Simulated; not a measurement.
## Two runs on Al

System: Al (1 atom in the cell).
Method of run A: DFT LDA, scalar-relativistic, plane waves, PAW, no spin polarisation.

The structure derives from a Materials Project entry. Text and figures count atoms from 1; the logs count them from 0 in places.

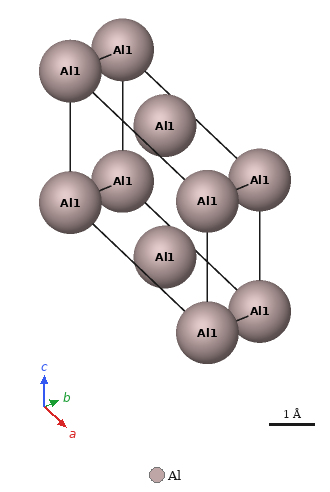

The structure (spheres-only view of the cell 2 times as large as that of the calculation, set on its symmetry axes, seen slightly off an axis; atoms are numbered from 1 in the order of the input).

## Input, run A
```yaml
crystal:
  lattice:
    - [-1.5666686097, 1.7340988429, 1.5945736486]
    - [1.5666686097, -1.7340988429, 1.5945736486]
    - [1.4550484543, 1.6224786875, -1.5945736486]
  atoms:
    - { symbol: Al, position: [0.0, 0.0, 0.0] }
basis:
  ecutwfc: 420
kpoints:
  mp_grid: { grid: [20, 20, 20] }
hamiltonian:
  xc: lda
scf:
  occupations: { method: gaussian, width: 0.15 }
output:
  forces: true
  stress: true
  eigenvalues: true
```

Command:
```bash
dft run input.yaml --threads 1 --pin off --max-ram 2048MiB --backend cpu --events-out ev --progress --plain --runs-dir out
```

Hardware: 1 thread of Intel Xeon @ 2.50GHz (Skylake/Cascade Lake), 32 GiB of memory available, shared host.

## Output, shortened to warnings, some set-up lines, iterations and results (run A)
```
Basis set: ecut = 420 eV, 319 PW (Γ)
Symmetry: 4 space group operations
k-points: 2112 of 8000
Initial density: superposition of atomic densities (neutral atoms: chi_scale 0, normalization atom), corrected by the library's trained network
[...]
SCF iter   1: F=—  HF=-512.780244 eV  |F-HF|=—  |Δ(HF+E_count)|=         —  Δρ=3.10e-3  dr2=1.53e-3  ethr=1.77e-3  ⟨swp⟩=4.9  Hψ=112557  notcnv=0
SCF iter   2: F=—  HF=-512.779723 eV  |F-HF|=—  |Δ(HF+E_count)|=   5.21e-4  Δρ=1.38e-3  dr2=2.94e-4  ethr=5.10e-5  ⟨swp⟩=1.0  Hψ=29568  notcnv=0
SCF iter   3: F=—  HF=-512.779607 eV  |F-HF|=—  |Δ(HF+E_count)|=   1.16e-4  Δρ=4.42e-5  dr2=1.72e-7  ethr=9.79e-6  ⟨swp⟩=2.0  Hψ=14698  notcnv=0
SCF iter   4: F=—  HF=-512.779607 eV  |F-HF|=—  |Δ(HF+E_count)|=   1.57e-7  Δρ=3.08e-6  dr2=8.04e-10  ethr=5.73e-9  ⟨swp⟩=1.1  Hψ=12148  notcnv=0
SCF iter   5: F=-512.779607 eV  HF=-512.779607 eV  |F-HF|=8.64e-12  |Δ(HF+E_count)|=  5.74e-11  Δρ=4.49e-7  dr2=1.07e-11  ethr=2.68e-11  ⟨swp⟩=2.1  Hψ=15036  notcnv=0
SCF iter   6: F=-512.779607 eV  HF=-512.779607 eV  |F-HF|=1.14e-13  |Δ(HF+E_count)|=  8.98e-12  Δρ=7.27e-9  dr2=4.95e-15  ethr=1.00e-12  ⟨swp⟩=2.2  Hψ=41338  notcnv=0
SCF 1 converged in 6 iterations: F = -512.779607 eV  dr2 = 4.95e-15
SCF converged after 6 iterations
Free energy (F): -512.779607 eV
Harris-Foulkes:  -512.779607 eV  (|F-HF|=1.14e-13)
Internal energy: -512.774852 eV  (E = F + TS)
E sigma→0 (E₀):  -512.777230 eV
Entropy (-TS):   -0.004755 eV (-4.755 meV/atom)
Fermi energy:    7.946595 eV
--- Per-component energies (eV) ---
  E_band       = 10.529831
  E_kinetic    = 23.137320
  E_local      = 9.522911  (includes V_loc(G=0)·N_el)
  E_nonlocal   = 11.204560
  E_hartree    = 0.082380
  E_xc         = -39.482942
  E_vxc        = -29.466563  (∫ρ·V_xc dr)
  E_paw        = -443.300707  (= ΣΔE_a)
  E_vpaw       = -4.033153  (= ΣTr[D̂ρ^β])
  E_aug_tail   = -0.000004  (compensation charges beyond the density's cutoff)
  E_ewald      = -73.994087
  E_core_change = 0.055717  (= ΣΔE_core)
  E_smearing   = -0.004755  (= −TS)
  E_closure    = -0.000000  (closes the sum)
  Σ components = -512.779607   (vs F -512.779607, Δ=0.00e0)
--- Forces (eV/Å), atoms counted from 1 ---
  atom   1  Al     0.00000000     0.00000000     0.00000000
  max |Σ_I F_I| component: 6.16e-33 eV/Å
--- Stress (GPa, compression-positive) ---
       -0.728202       3.127894       0.000000
        3.127894       2.549309       0.000000
        0.000000       0.000000       0.012518
  P = ⅓ Tr σ = 0.6112 GPa (6.112 kbar)
```

The input of run B differs as follows (lines with − go, lines with + come):
```diff
-basis:
-  ecutwfc: 420
+  initial_density: { chi_scale: 0.3 }
+accuracy: high
```

Predict how the results change.

The energy doesn't change within 0.01 meV per atom. The number of SCF iterations is the same.

## Output, shortened to warnings, some set-up lines, iterations and results (run B)
```
Basis set: ecut = 420 eV, 319 PW (Γ)
Symmetry: 4 space group operations
k-points: 2112 of 8000
Initial density: superposition of atomic densities (chi_scale 0.3, normalization cell)
[...]
SCF iter   1: F=—  HF=-512.829504 eV  |F-HF|=—  |Δ(HF+E_count)|=         —  Δρ=1.99e-2  dr2=6.94e-2  ethr=3.10e-3  ⟨swp⟩=4.3  Hψ=109926  notcnv=0
SCF iter   2: F=—  HF=-512.790843 eV  |F-HF|=—  |Δ(HF+E_count)|=   3.87e-2  Δρ=9.31e-3  dr2=1.51e-2  ethr=2.31e-3  ⟨swp⟩=1.0  Hψ=29574  notcnv=0
SCF iter   3: F=—  HF=-512.779607 eV  |F-HF|=—  |Δ(HF+E_count)|=   1.12e-2  Δρ=2.01e-4  dr2=4.22e-6  ethr=5.03e-4  ⟨swp⟩=1.0  Hψ=11797  notcnv=0  defer=5
SCF iter   4: F=—  HF=-512.779607 eV  |F-HF|=—  |Δ(HF+E_count)|=   3.58e-7  Δρ=1.73e-5  dr2=3.21e-8  ethr=3.33e-9  ⟨swp⟩=7.1  Hψ=75796  notcnv=0
SCF iter   5: F=-512.779607 eV  HF=-512.779607 eV  |F-HF|=3.48e-11  |Δ(HF+E_count)|=   8.09e-9  Δρ=7.21e-7  dr2=7.59e-11  ethr=1.07e-9  ⟨swp⟩=1.9  Hψ=33645  notcnv=0
SCF iter   6: F=-512.779607 eV  HF=-512.779607 eV  |F-HF|=1.14e-13  |Δ(HF+E_count)|=  3.07e-11  Δρ=6.56e-8  dr2=4.33e-13  ethr=1.00e-12  ⟨swp⟩=4.5  Hψ=29395  notcnv=0
SCF 1 converged in 6 iterations: F = -512.779607 eV  dr2 = 4.33e-13
SCF converged after 6 iterations
Free energy (F): -512.779607 eV
Harris-Foulkes:  -512.779607 eV  (|F-HF|=1.14e-13)
Internal energy: -512.774853 eV  (E = F + TS)
E sigma→0 (E₀):  -512.777230 eV
Entropy (-TS):   -0.004755 eV (-4.755 meV/atom)
Fermi energy:    7.946594 eV
--- Per-component energies (eV) ---
  E_band       = 10.529831
  E_kinetic    = 23.137320
  E_local      = 9.522910  (includes V_loc(G=0)·N_el)
  E_nonlocal   = 11.204560
  E_hartree    = 0.082380
  E_xc         = -39.482943
  E_vxc        = -29.466563  (∫ρ·V_xc dr)
  E_paw        = -443.300707  (= ΣΔE_a)
  E_vpaw       = -4.033153  (= ΣTr[D̂ρ^β])
  E_aug_tail   = -0.000004  (compensation charges beyond the density's cutoff)
  E_ewald      = -73.994087
  E_core_change = 0.055717  (= ΣΔE_core)
  E_smearing   = -0.004755  (= −TS)
  E_closure    = -0.000000  (closes the sum)
  Σ components = -512.779607   (vs F -512.779607, Δ=0.00e0)
--- Forces (eV/Å), atoms counted from 1 ---
  atom   1  Al     0.00000000     0.00000000    -0.00000000
  max |Σ_I F_I| component: 2.47e-32 eV/Å
--- Stress (GPa, compression-positive) ---
       -0.728190       3.127885       0.000000
        3.127885       2.549330       0.000000
        0.000000       0.000000       0.012535
  P = ⅓ Tr σ = 0.6112 GPa (6.112 kbar)
```

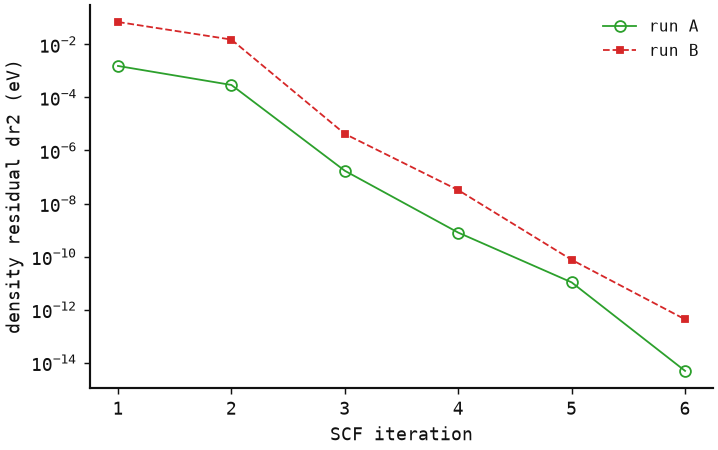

Convergence of the two runs: density residual dr2 against the SCF iteration. Run A takes 6 iterations in all, and run B takes 6.

## The two runs side by side

```csv
quantity,run A,run B
outcome,converged,converged
free energy per atom (eV),−512.7796,−512.7796
"energy per atom, smearing taken to zero (eV)",−512.7772,−512.7772
gap on the mesh (eV),0.00,0.00
pressure (GPa),0.61,0.61
largest force (eV/Å),0.000,0.000
SCF iterations,6,6
irreducible k-points,2112,2112
plane waves at Γ,319,319
wall time (shared host),15 s,16 s
```
